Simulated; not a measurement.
Al: several calculations on one system

### Vibrations

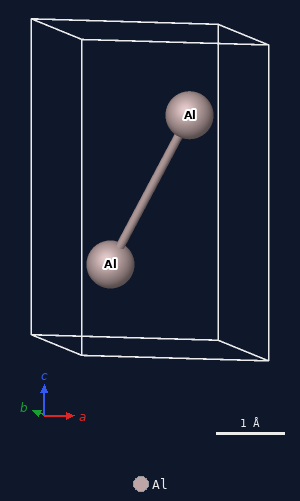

Phonons of solid Al, at the zone centre. Style: ball-and-stick. Shown: the cell of the calculation, slightly off an axis.

All numbers below come from DFT PBEsol, scalar-relativistic, plane waves, PAW. (plane-wave cutoff 420 eV; k-point mesh 18 × 18 × 10; occupations fermi dirac; smearing width 0.15 eV; no spin polarisation)

The frequencies depend somewhat on the k-mesh and the smearing.

### List the optical modes.

The calculation's cell holds 2 atoms, so there are 3 optical modes, in 2 levels. The optical modes span E₂g + B₁g. No level is unstable.

```tsv
level	symmetry	frequency (cm⁻¹)	activity
1	E₂g	145	Raman-active
2	B₁g	312	silent
```

The displacement patterns (one member of each degenerate set):

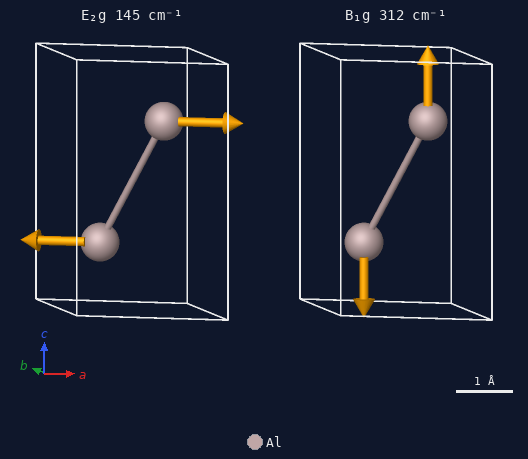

### Vibrations

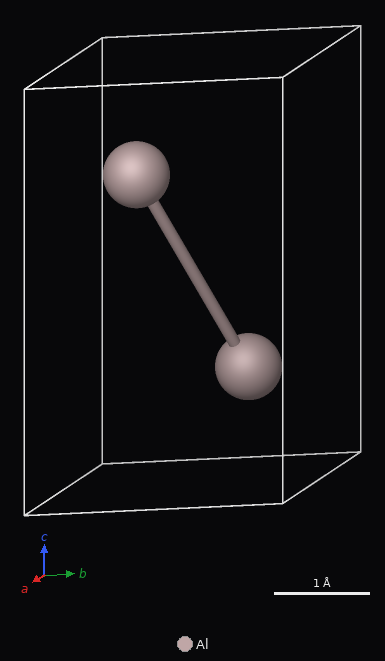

Normal modes of solid Al relaxed at 5 GPa, space group P6₃/mmc (No. 194), at the zone centre. Style: ball-and-stick. Shown: the cell of the calculation, slightly off an axis.

Method: DFT PBEsol, scalar-relativistic, plane waves, PAW. Set-up: plane-wave cutoff 420 eV; k-point mesh 18 × 18 × 10; occupations fermi dirac; smearing width 0.15 eV; target pressure 5 GPa; no spin polarisation.

The frequencies depend somewhat on the k-mesh and the smearing.

Give the spectrum at this point.

Answer. The calculation's cell holds 2 atoms, so there are 3 optical modes, in 2 levels. The optical modes span E₂g + B₁g. No level is unstable.

```csv
level,symmetry,frequency (cm⁻¹),activity
1,E₂g,162,Raman-active
2,B₁g,348,silent
```

The displacement patterns (one member of each degenerate set):

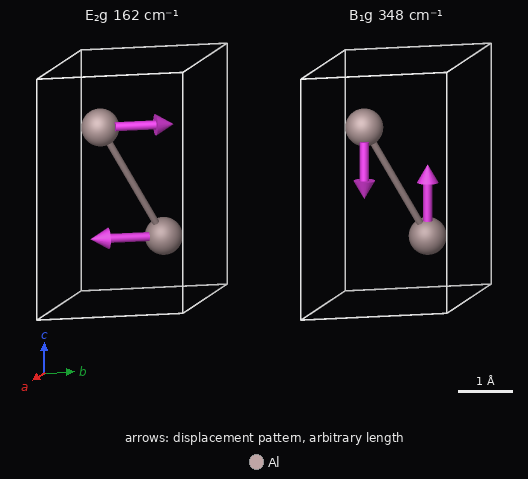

### One mode

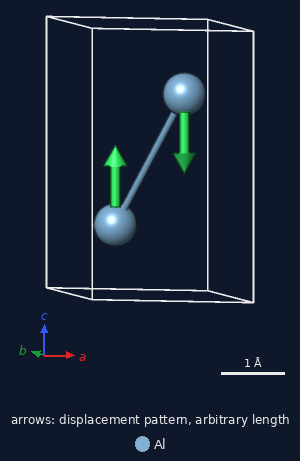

One vibrational mode of a crystal of Al relaxed at 22 GPa at the zone centre. The green arrows give the relative displacements of the atoms. A ball-and-stick model of the cell of the calculation, seen from a free direction.

The calculation used DFT PBEsol, scalar-relativistic, plane waves, PAW.

Input file:
```yaml
crystal:
  lattice:
    - [2.673034859, 0.0, 0.0]
    - [-1.3365174295, 2.3149160931, 0.0]
    - [0.0, 0.0, 4.3784717324]
  atoms:
    - { symbol: Al, position: [0.6666666667, 0.3333333333, 0.75] }
    - { symbol: Al, position: [0.3333333333, 0.6666666667, 0.25] }
basis:
  ecutwfc: 420
kpoints:
  mp_grid: { grid: [18, 18, 10] }
hamiltonian:
  xc: pbesol
scf:
  occupations: { method: fermi_dirac, width: 0.15 }
output:
  eigenvalues: true
phonons:
  method: dfpt
  eigenvectors: true
```

Command:
```bash
dft run input.yaml --threads 1 --pin off --max-ram 3072MiB --backend cpu --events-out ev --progress --plain --runs-dir out
```

The frequencies depend somewhat on the k-mesh and the smearing.

What mode is this, and where does it lie in the spectrum?

This is the B₁g mode at 439 cm⁻¹, the highest optical level, silent by symmetry (neither infrared- nor Raman-active). All motion is along c; atoms of one kind move against one another, with no net shift of their sublattice.

### Softest mode

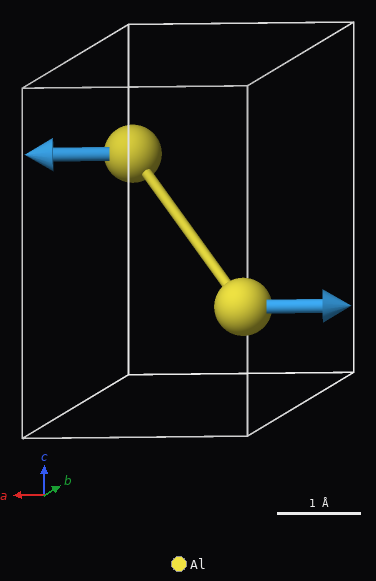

The lowest optical mode of crystalline Al relaxed at 11 GPa, space group P6₃/mmc (No. 194), at the zone centre. Displacements are drawn as blue arrows; their common scale and sign are arbitrary. A ball-and-stick model of the cell of the calculation, seen from a free direction.

All numbers below come from DFT PBEsol, scalar-relativistic, plane waves, PAW.

The input:
```yaml
crystal:
  lattice:
    - [2.7406328139, 0.0, 0.0]
    - [-1.3703164069, 2.3734576393, 0.0]
    - [0.0, 0.0, 4.4976127232]
  atoms:
    - { symbol: Al, position: [0.6666666667, 0.3333333333, 0.75] }
    - { symbol: Al, position: [0.3333333333, 0.6666666667, 0.25] }
basis:
  ecutwfc: 420
kpoints:
  mp_grid: { grid: [18, 18, 10] }
hamiltonian:
  xc: pbesol
scf:
  occupations: { method: fermi_dirac, width: 0.15 }
output:
  eigenvalues: true
phonons:
  method: dfpt
  eigenvectors: true
```

Command:
```bash
dft run input.yaml --threads 1 --pin off --max-ram 3072MiB --backend cpu --events-out ev --progress --plain --runs-dir out
```

The frequencies depend somewhat on the k-mesh and the smearing.

> Is the structure stable against all modes at this point?

Yes: this softest mode has a real frequency, and so have all others here. That speaks for this wave vector alone: the rest of the zone wasn't checked in this run. This is the E₂g mode (doubly degenerate; one member of the set is drawn) at 5.37 THz, the lowest optical level, Raman-active by symmetry. All motion is along a; atoms of one kind move against one another, with no net shift of their sublattice.

### Softest mode

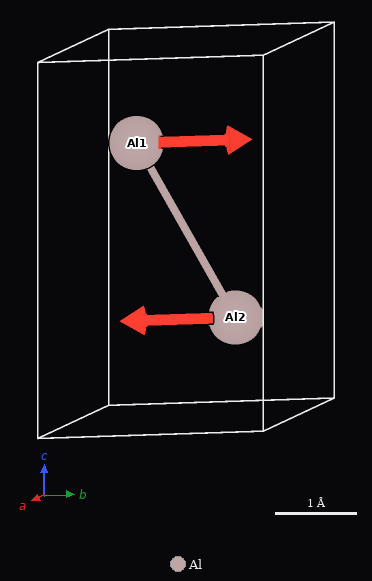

The lowest optical mode of crystalline Al at 1.02 times its rest volume, space group P6₃/mmc (No. 194), at the zone centre. The red arrows give the relative displacements of the atoms. Style: ball-and-stick. Shown: the cell of the calculation, slightly off an axis.

Computed with DFT PBEsol, scalar-relativistic, plane waves, PAW.

Input file:
```yaml
crystal:
  lattice:
    - [2.8583478383, 0.0, 0.0]
    - [-1.4291739191, 2.4754018408, 0.0]
    - [0.0, 0.0, 4.7087284405]
  atoms:
    - { symbol: Al, position: [0.6666666667, 0.3333333333, 0.75] }
    - { symbol: Al, position: [0.3333333333, 0.6666666667, 0.25] }
basis:
  ecutwfc: 420
kpoints:
  mp_grid: { grid: [18, 18, 10] }
hamiltonian:
  xc: pbesol
scf:
  occupations: { method: fermi_dirac, width: 0.15 }
output:
  eigenvalues: true
phonons:
  method: dfpt
  eigenvectors: true
```

Launched with:
```bash
dft run input.yaml --threads 1 --pin off --max-ram 3072MiB --backend cpu --events-out ev --progress --plain --runs-dir out
```

The frequencies depend somewhat on the k-mesh and the smearing.

Q: Is this crystal at a minimum with respect to the drawn distortion?

A: Yes: this softest mode has a real frequency, and so have all others here. That speaks for this wave vector alone: the rest of the zone wasn't checked in this run. This is the E₂g mode (doubly degenerate; one member of the set is drawn) at 139 cm⁻¹, the lowest optical level, Raman-active by symmetry. All motion is along b; atoms of one kind move against one another, with no net shift of their sublattice.

Timing: 5 timed runs behind this (PBEsol phonon) took 11 to 13 s of wall time each (median 12 s), on one thread of Intel Xeon 6975P-C (Granite Rapids). The hosts were shared, so the times are rough. The program was a development build.
